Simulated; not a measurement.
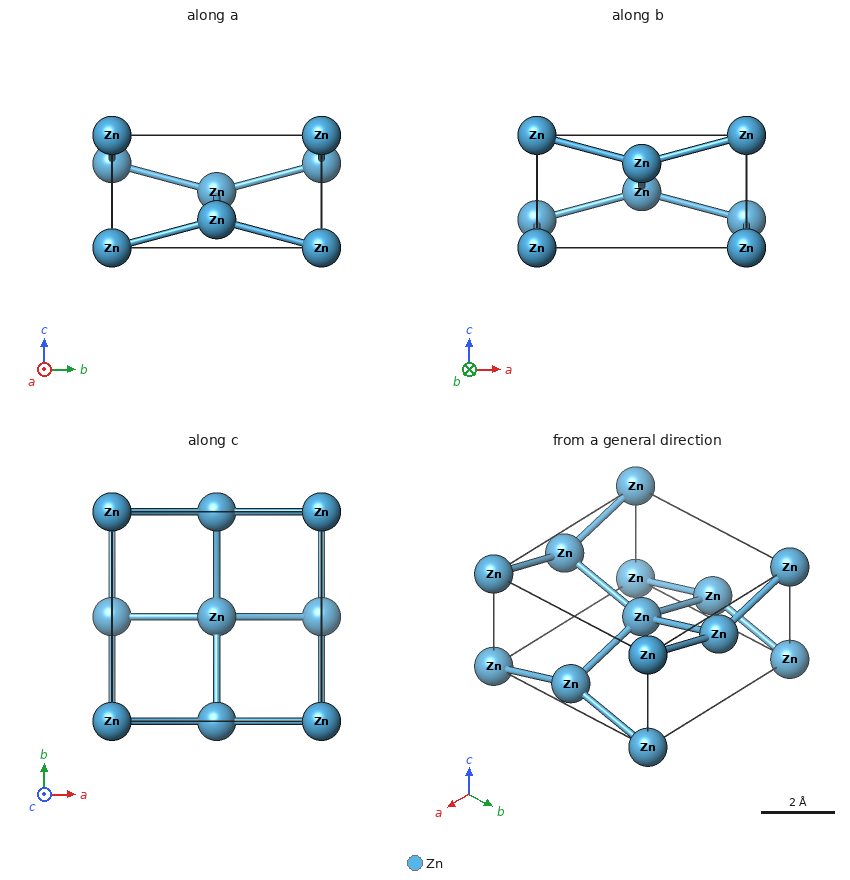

Ball-and-stick drawing of the structure, looking along the a axis, along the b axis, along the c axis and from a general direction. The parallelepiped is the conventional unit cell.

Cell dimensions are a = 5.743 Å, b = 5.743 Å, c = 3.082 Å, α = 90.00°, β = 90.00°, γ = 90.00°.

Bond cut-offs: Zn–Zn up to 2.98 Å (cut-off distances).

How many atoms does the box hold, once sharing is allowed for?

4 (zinc), counting shared atoms by their share.

Identify the Bravais lattice.

Body-centred tetragonal.

Give the space group.

I4_1/amd (No. 141), with Zn on 4a.

Structure type?

Β-tin type.

It goes back to a structure listed in the Materials Project, with elements exchanged, so it need not be a known form of the compound. The cell was then strained or its atoms displaced on purpose. An electronic-structure calculation with the program was run on it.

At this level of theory the cell isn't at rest (stretched, at -7 GPa), so its distances can differ from those at equilibrium, the more so the softer the solid.

The PBE single point behind this (2 atoms in its input) took 31 s of wall time on one thread (processor not recorded). The command was `dft run input.yaml --threads 1 --pin off --max-ram 1331MiB --backend cpu --events-out ev --progress --plain --runs-dir out`. The program was a development build.
